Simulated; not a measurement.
# Single-point calculation of Ir

The run: single-point calculation of Ir (Pmma, 4 atoms in the cell). Method and program: DFT PBEsol, scalar-relativistic, plane waves, PAW, spin-polarised.

The structure derives from a Materials Project entry. It belongs to a series of runs on one base structure; here: antiferromagnetic, doubled cell, propagation vector (0, 1/2, 0). Figures and captions count atoms from 1; the log counts them from 0 in places.

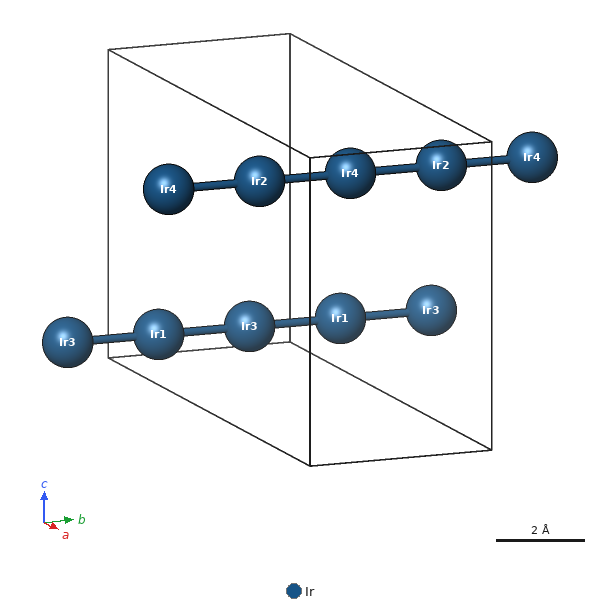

Fig. 1: The structure as given in the input (ball-and-stick view of the cell of the calculation, seen slightly off an axis; bonded neighbours outside the cell are drawn too; atoms are numbered from 1 in the order of the input). An atom can appear more than once, as a periodic image.

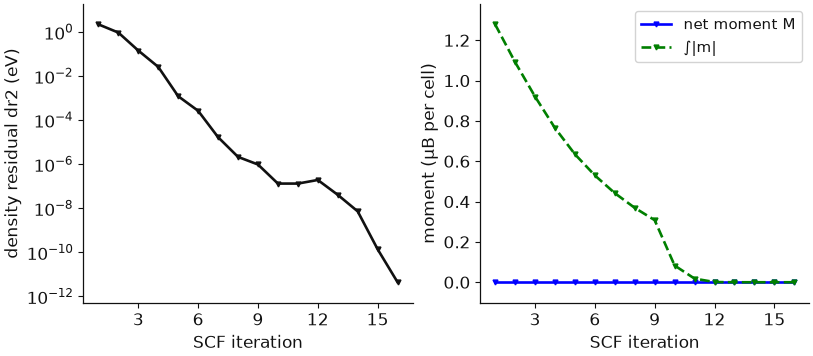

Fig. 2: Convergence of the self-consistent field: density residual dr2 and magnetic moment against the SCF iteration. The residual falls almost steadily, with no more than small rises. The net moment stays at 0.0 μB per cell, and ∫|m| falls to zero.

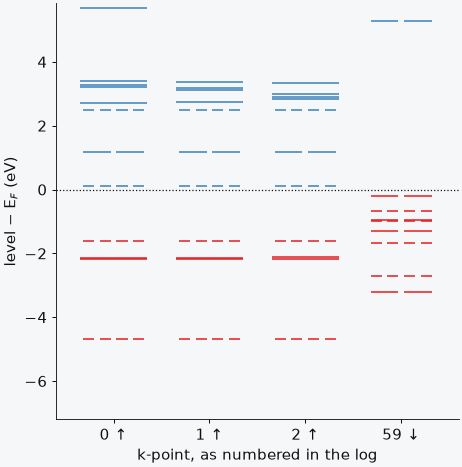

Fig. 3: Kohn–Sham levels near the Fermi level (dotted) at the few k-points that the log prints; levels within 0.02 eV of each other stand side by side. The system is metallic on the full mesh.

These pictures come from the run below.

### The input
```yaml
crystal:
  lattice:
    - [12.23845525, 0.0, 0.0]
    - [0.0, 4.46686252, 0.0]
    - [0.0, 0.0, 7.1930008]
  atoms:
    - { symbol: Ir, position: [0.25, 0.0, 0.1639884], spin: 1.0 }
    - { symbol: Ir, position: [0.75, 0.0, 0.8360116], spin: 1.0 }
    - { symbol: Ir, position: [0.25, 0.5, 0.1639884], spin: -1.0 }
    - { symbol: Ir, position: [0.75, 0.5, 0.8360116], spin: -1.0 }
basis:
  ecutwfc: 420
kpoints:
  mp_grid: { grid: [4, 9, 6] }
hamiltonian:
  xc: pbesol
scf:
  occupations: { method: gaussian, width: 0.1 }
  lower_state_search: "off"
output:
  forces: true
  stress: true
  eigenvalues: true
  populations: true
magnetization:
  spin_polarized: true
```

Command:
```bash
dft run input.yaml --threads 1 --pin off --max-ram 2560MiB --backend cpu --events-out ev --progress --plain --runs-dir out
```

### Log
```
Engine: dft, x86_64-unknown-linux-gnu
Pseudopotentials: kind: paw
Pseudopotential: Ir, paw, valence charge 17, recommended cutoff 420 eV (normal), Ir.paw
Functional definition: PBEsol
  exchange = pbesol_x
  correlation = pbesol_c
Crystal: 4 atoms, lattice volume = 393.223 Å³
Basis set: ecut = 420 eV, 7691 PW (Γ), exchange–correlation on 180×60×100 points (8 copies of the dense FFT grid, shifted against one another)
Bands: 44, of which v1, the nominal top of the filled ones, is band 34 counted from 1 (33 counted from 0)
Symmetry: 8 space group operations
Space group: Pmma (ITA 51), of the structure as read, at distance tolerance 7.3e-5 Å
Magnetic group: BNS 51.299 (UNI 397), of the structure as read, at distance tolerance 7.3e-5 Å
k-points: 60 of 216
Non-local potential: Ir, projectors of the file, l = 0: 3, l = 1: 2, l = 2: 2, l = 3: 1
PAW form: soft (Blöchl's): semilocal exchange-correlation on the pseudo side does not see the compensation charge
PAW frozen core: Ir, regenerated for the run's functional, and the local potential with it (the file was generated under x = pbe(κ = 0.804, μ = 0.2195149727645171), c = pbe(β = 0.06672455060314922))
PAW one-centre angular grid: Ir, 590 points (default); XC on 64 Gauss nodes
Initial density: superposition of atomic densities (neutral atoms: chi_scale 0, normalization atom)
Starting moments: Σ|m| = 4 μB on 4 of 4 sites
Starting magnetic order: antiferromagnet; a translation exchanges its spin sublattices: spin-degenerate at every k-point
Initial wavefunctions: pseudopotential atomic-orbital guess
Functional: x = pbesol(κ = 0.804, μ = 0.12345679012345678), c = pbesol(β = 0.046)
SCF iter   1: F=—  HF=-47178.869384 eV  |F-HF|=—  |Δ(HF+E_count)|=         —  Δρ=2.23e-2 (↑2.23e-2 ↓2.23e-2)  dr2=2.21e0  dr2_m=1.15e0  M=0.000 μB ∫|m|=1.279 μB  β_m=0.30  ethr=3.10e-3  ⟨swp⟩=6.6  Hψ=10435  notcnv=0
preconditioner: auto → LDOS  [metal: Δε(μ)=0.043 eV  Ē_g=5.294 eV  σ=0.100 eV  W_gap=0.24  n_scr=60 (ndim 8)  ℏωp=11.2 eV  f_vac=0.615  D(μ)=22.32/eV (n_scr^D=226)]
spin=Collinear: LDOS preconditioning applied to the charge; magnetization (m = ρ↑ − ρ↓) channel mixes plain (no charge-response kernel on spin).
SCF iter   2: F=—  HF=-47178.698237 eV  |F-HF|=—  |Δ(HF+E_count)|=   1.71e-1  Δρ=1.53e-2 (↑1.53e-2 ↓1.53e-2)  dr2=9.36e-1  dr2_m=6.24e-1  M=0.000 μB ∫|m|=1.092 μB  β_m=0.30  ethr=3.10e-3  ⟨swp⟩=1.0  Hψ=3121  notcnv=0  defer=16
SCF iter   3: F=—  HF=-47178.531147 eV  |F-HF|=—  |Δ(HF+E_count)|=   1.67e-1  Δρ=1.01e-2 (↑1.01e-2 ↓1.01e-2)  dr2=1.43e-1  dr2_m=3.49e-1  M=0.000 μB ∫|m|=0.921 μB  β_m=0.30  ethr=1.38e-3  ⟨swp⟩=2.0  Hψ=2678  notcnv=0  defer=114
SCF iter   4: F=—  HF=-47178.544811 eV  |F-HF|=—  |Δ(HF+E_count)|=   1.37e-2  Δρ=7.75e-3 (↑7.75e-3 ↓7.75e-3)  dr2=2.59e-2  dr2_m=2.08e-1  M=0.000 μB ∫|m|=0.765 μB  β_m=0.30  ethr=2.11e-4  ⟨swp⟩=2.2  Hψ=4125  notcnv=0  defer=228
SCF iter   5: F=—  HF=-47178.578745 eV  |F-HF|=—  |Δ(HF+E_count)|=   3.39e-2  Δρ=5.91e-3 (↑5.91e-3 ↓5.91e-3)  dr2=1.21e-3  dr2_m=1.26e-1  M=0.000 μB ∫|m|=0.635 μB  β_m=0.30  ethr=3.81e-5  ⟨swp⟩=2.3  Hψ=3416  notcnv=0  defer=228
SCF iter   6: F=—  HF=-47178.596719 eV  |F-HF|=—  |Δ(HF+E_count)|=   1.80e-2  Δρ=4.62e-3 (↑4.62e-3 ↓4.62e-3)  dr2=2.63e-4  dr2_m=7.67e-2  M=0.000 μB ∫|m|=0.530 μB  β_m=0.30  ethr=1.78e-6  ⟨swp⟩=2.0  Hψ=3492  notcnv=0  defer=228
SCF iter   7: F=—  HF=-47178.608461 eV  |F-HF|=—  |Δ(HF+E_count)|=   1.17e-2  Δρ=3.63e-3 (↑3.63e-3 ↓3.63e-3)  dr2=1.67e-5  dr2_m=4.74e-2  M=0.000 μB ∫|m|=0.442 μB  β_m=0.30  ethr=3.86e-7  ⟨swp⟩=2.7  Hψ=4695  notcnv=0  defer=228
SCF iter   8: F=—  HF=-47178.616081 eV  |F-HF|=—  |Δ(HF+E_count)|=   7.62e-3  Δρ=2.87e-3 (↑2.87e-3 ↓2.87e-3)  dr2=2.13e-6  dr2_m=2.97e-2  M=0.000 μB ∫|m|=0.369 μB  β_m=0.30  ethr=2.45e-8  ⟨swp⟩=2.8  Hψ=5479  notcnv=0  defer=228
Mixer restart at iter 8: flushing history
spin-set hold released at iteration 8 (site moments contracting): the magnetisation degrees of freedom join the quasi-Newton model from the next iteration; the mixer history was flushed
SCF iter   9: F=—  HF=-47178.621164 eV  |F-HF|=—  |Δ(HF+E_count)|=   5.08e-3  Δρ=2.29e-3 (↑2.29e-3 ↓2.29e-3)  dr2=9.63e-7  dr2_m=1.88e-2  M=0.000 μB ∫|m|=0.308 μB  β_m=0.57  ethr=3.14e-9  ⟨swp⟩=3.2  Hψ=5676  notcnv=0  defer=228
SCF iter  10: F=—  HF=-47178.631313 eV  |F-HF|=—  |Δ(HF+E_count)|=   1.01e-2  Δρ=4.31e-4 (↑4.31e-4 ↓4.31e-4)  dr2=1.31e-7  dr2_m=6.69e-4  M=0.000 μB ∫|m|=0.083 μB  β_m=0.82  ethr=1.42e-9  ⟨swp⟩=4.3  Hψ=7782  notcnv=0  defer=228
SCF iter  11: F=—  HF=-47178.632011 eV  |F-HF|=—  |Δ(HF+E_count)|=   6.98e-4  Δρ=8.03e-5 (↑8.03e-5 ↓8.03e-5)  dr2=1.31e-7  dr2_m=2.32e-5  M=0.000 μB ∫|m|=0.018 μB  β_m=0.91  ethr=1.93e-10  ⟨swp⟩=4.0  Hψ=7733  notcnv=0  defer=228
SCF iter  12: F=—  HF=-47178.632192 eV  |F-HF|=—  |Δ(HF+E_count)|=   1.81e-4  Δρ=5.93e-6 (↑5.93e-6 ↓5.93e-6)  dr2=1.91e-7  dr2_m=6.37e-8  M=0.000 μB ∫|m|=0.001 μB  β_m=0.90  ethr=1.93e-10  ⟨swp⟩=3.7  Hψ=6781  notcnv=0  defer=228
iter 13 did not close the SCF: its close was put off for a magnetic moment that had not settled (scf_convergence_deferred on its scf_iter line)
SCF iter  13: F=-47178.632192 eV  HF=-47178.632192 eV  |F-HF|=2.09e-8  |Δ(HF+E_count)|=   6.17e-8  Δρ=2.43e-6 (↑2.43e-6 ↓2.43e-6)  dr2=4.05e-8  dr2_m=8.07e-9  M=0.000 μB ∫|m|=0.000 μB  β_m=0.84  ethr=1.47e-10  ⟨swp⟩=10.3  Hψ=10963  notcnv=0
iter 14 did not close the SCF: its close was put off for a magnetic moment that had not settled (scf_convergence_deferred on its scf_iter line)
SCF iter  14: F=-47178.632192 eV  HF=-47178.632192 eV  |F-HF|=4.20e-9  |Δ(HF+E_count)|=   2.40e-9  Δρ=9.59e-7 (↑9.59e-7 ↓9.59e-7)  dr2=7.19e-9  dr2_m=1.18e-9  M=0.000 μB ∫|m|=0.000 μB  β_m=0.71  ethr=5.96e-11  ⟨swp⟩=1.8  Hψ=7250  notcnv=0
iter 15 did not close the SCF: its close was put off for a magnetic moment that had not settled (scf_convergence_deferred on its scf_iter line)
SCF iter  15: F=-47178.632192 eV  HF=-47178.632192 eV  |F-HF|=2.18e-11  |Δ(HF+E_count)|=  4.58e-10  Δρ=1.92e-7 (↑1.92e-7 ↓1.92e-7)  dr2=1.37e-10  dr2_m=8.79e-11  M=0.000 μB ∫|m|=0.000 μB  β_m=0.80  ethr=1.06e-11  ⟨swp⟩=1.1  Hψ=6701  notcnv=0
SCF iter  16: F=-47178.632192 eV  HF=-47178.632192 eV  |F-HF|=7.28e-12  |Δ(HF+E_count)|=  1.16e-10  Δρ=3.54e-8 (↑3.54e-8 ↓3.53e-8)  dr2=4.35e-12  dr2_m=2.49e-12  M=0.000 μB ∫|m|=0.000 μB  ethr=1.00e-12  ⟨swp⟩=1.0  Hψ=5813  notcnv=0
the search or the solves at the SCF's close seem to have found levels that the self-consistency loop had missed (the run counts 2). By its estimate they hold under 1e-12 electrons; where the run keeps them, the occupations were computed again with them
WARN: the starting moments were not kept: the SCF closed with an absolute magnetisation of 3.1e-6 μB, where they sum to 4 μB in size (4 sites). That is at most 0.1 of that sum. Measured as dr2_m measures the in/out step, that magnetisation stands 5.3e-13 eV from none, at or under the dr2_threshold of 1.0e-7 eV: it is no larger than a step whose dr2_m would equal this threshold. The system may hold no moment; this SCF shows only that its start led to no more than that. To try another start: raise the starting moments (crystal.atoms[].spin, magnetization.per_species, magnetization.initial_magnetization, or on a non-collinear deck that types none of these the spinor_matrix: blocks that start its atoms; where the total moment is fixed, keep their sum and leave initial_magnetization as it is; typed ones take the place of any that the run laid by itself, positive ones on a crystal's lanthanoids without a Hubbard term where scf.initial_density.shell_occupations: [] is typed) or, if the notice of its spin-set hold's release reads "site moments contracting" or "site moments show no strong build", lengthen the hold (scf.mixing.spin_hold: { on: { confirm: 4 } }). Each may lead to a state that holds a moment. A second SCF, from the converged charge density, with the starting moments and any scf.initial_density.shell_occupations laid on it anew, would have followed, and was not run: the deck does not ask for one (magnetization.retry_lost_moments is false, the default). To let it run, set magnetization.retry_lost_moments: true and run the deck again, where that key's refused combinations let it; where memory then withholds it, that run's warning says so.
SCF 1 converged in 16 iterations: F = -47178.632192 eV  dr2 = 4.35e-12
  greatest PAW one-centre occupation: 1.000 electrons in one spin orbital (limit 2), on the Ir atom at site 3 (counted from 0), in its partial waves of l = 1
SCF converged after 16 iterations
Magnetization: 0.0000 μB (34.0000 up, 34.0000 down)
Absolute magnetization: 0.0000 μB (∫|ρ↑−ρ↓|, with the PAW one-centre terms)
Spin contamination: 0.0000 ħ² per cell (⟨S²⟩ above its minimum at these occupations)
Per-site moments (μB) at R_I (Å): [(2.300018620438174e-7, 0.9212903947500001), (2.3000186201175134e-7, 0.9212903947500001), (-2.3000186204381736e-7, 0.9212903947500001), (-2.300018620117514e-7, 0.9212903947500001)]
Free energy (F): -47178.632192 eV
Harris-Foulkes:  -47178.632192 eV  (|F-HF|=7.28e-12)
Internal energy: -47178.561805 eV  (E = F + TS)
E sigma→0 (E₀):  -47178.596998 eV
Entropy (-TS):   -0.070387 eV (-17.597 meV/atom)
Fermi energy:    -1.482853 eV
--- Per-component energies (eV) ---
  E_band       = -2074.001684
  E_kinetic    = 2479.256533
  E_local      = -17274.223128  (includes V_loc(G=0)·N_el)
  E_nonlocal   = 321.532004
  E_hartree    = 7259.047177
  E_xc         = -1046.730861
  E_vxc        = -1172.754588  (∫ρ·V_xc dr)
  E_paw        = -36360.148118  (= ΣΔE_a)
  E_vpaw       = -945.907271  (= ΣTr[D̂ρ^β])
  E_aug_tail   = 0.000245  (compensation charges beyond the density's cutoff)
  E_ewald      = -2558.356797
  E_core_change = 1.061139  (= ΣΔE_core)
  E_smearing   = -0.070387  (= −TS)
  E_closure    = 0.000000  (closes the sum)
  Σ components = -47178.632192   (vs F -47178.632192, Δ=0.00e0)
--- Forces (eV/Å), atoms counted from 1 ---
  atom   1  Ir     0.00000000     0.00000000    -0.00072823
  atom   2  Ir     0.00000000     0.00000000     0.00072823
  atom   3  Ir     0.00000000     0.00000000    -0.00072823
  atom   4  Ir     0.00000000     0.00000000     0.00072823
  max |Σ_I F_I| component: 1.08e-19 eV/Å
--- Stress (GPa, compression-positive) ---
       -0.013378       0.000000       0.000000
        0.000000       2.013477       0.000000
        0.000000       0.000000      -0.008394
  P = ⅓ Tr σ = 0.6639 GPa (6.639 kbar)
--- Band table (eV; the first three rows and the last of 120) ---
  k-point 0 ↑: bands = ["-93.1621", "-93.1621", "-92.8965", "-92.8965", "-51.8476", "-51.8476", "-49.7353", "-49.7353", "-49.7353", "-49.7353", "-49.4286", "-49.4286", "-49.4285", "-49.4285", "-49.2945", "-49.2945", "-8.9811", "-8.9807", "-6.1738", "-6.1732", "-6.1732", "-6.1729", "-3.6698", "-3.6132", "-3.1075", "-3.1039", "-3.1024", "-3.0984", "-1.3822", "-1.3817", "-1.3813", "-1.3809", "-0.3106", "-0.3008", "1.0094", "1.0095", "1.0095", "1.0095", "1.2403", "1.7369", "1.8043", "1.9106", "4.1946", "4.4036"]
  k-point 1 ↑: bands = ["-93.1621", "-93.1621", "-92.8965", "-92.8965", "-51.8476", "-51.8476", "-49.7353", "-49.7353", "-49.7353", "-49.7353", "-49.4286", "-49.4286", "-49.4286", "-49.4286", "-49.2945", "-49.2945", "-8.9811", "-8.9807", "-6.1738", "-6.1733", "-6.1732", "-6.1729", "-3.6632", "-3.6099", "-3.1062", "-3.1041", "-3.1009", "-3.0993", "-1.3820", "-1.3817", "-1.3811", "-1.3810", "-0.3096", "-0.3004", "1.0094", "1.0095", "1.0095", "1.0095", "1.2728", "1.6234", "1.6927", "1.8927", "4.4108", "4.4425"]
  k-point 2 ↑: bands = ["-93.1621", "-93.1621", "-92.8965", "-92.8965", "-51.8476", "-51.8476", "-49.7354", "-49.7353", "-49.7353", "-49.7353", "-49.4286", "-49.4286", "-49.4286", "-49.4286", "-49.2945", "-49.2945", "-8.9810", "-8.9806", "-6.1737", "-6.1734", "-6.1733", "-6.1729", "-3.6495", "-3.6038", "-3.1043", "-3.1034", "-3.1014", "-3.0979", "-1.3817", "-1.3817", "-1.3811", "-1.3807", "-0.3077", "-0.2994", "1.0094", "1.0095", "1.0095", "1.0095", "1.3488", "1.4275", "1.5048", "1.8451", "4.4260", "4.4733"]
  k-point 59 ↓: bands = ["-93.0536", "-93.0536", "-93.0075", "-93.0075", "-50.8553", "-50.8553", "-50.4141", "-50.4141", "-49.6104", "-49.6104", "-49.6103", "-49.6103", "-49.5571", "-49.5571", "-49.5571", "-49.5571", "-4.6903", "-4.6903", "-4.1771", "-4.1771", "-4.1748", "-4.1748", "-3.1567", "-3.1567", "-3.1520", "-3.1520", "-2.7640", "-2.7640", "-2.4670", "-2.4670", "-2.4545", "-2.4545", "-2.4450", "-2.4450", "-2.1658", "-2.1658", "-2.1597", "-2.1597", "-1.6844", "-1.6844", "3.7863", "3.7863", "4.4615", "4.4615"]
--- Löwdin populations: 4 sites ---
  site symbol       q [e]    m [muB]
     0     Ir     16.9458     0.0000
     1     Ir     16.9458     0.0000
     2     Ir     16.9458    -0.0000
     3     Ir     16.9458    -0.0000
  spilling = 0.003190 (of n_electrons = 68.000000)
```

### Key numbers

```tsv
quantity	value
outcome	converged
space group (tolerance 0.01 Å)	Pmma (51)
electrons treated	68
free energy	−47178.6322 eV
Fermi energy	−1.483 eV
gap on the k-point mesh	none (metallic)
net moment of the cell	0.00 μB
integrated absolute moment	0.00 μB
pressure	0.66 GPa
largest force (length of the vector)	0.001 eV/Å
hardware	1 thread of Intel Xeon @ 2.50GHz (Skylake/Cascade Lake), 189 GiB of memory available, shared host
wall time	4.3 min
peak memory	1.4 GiB
```

### Notes

The program warns: starting moments were lost or changed. Spin–orbit coupling is left out, which matters for Ir.
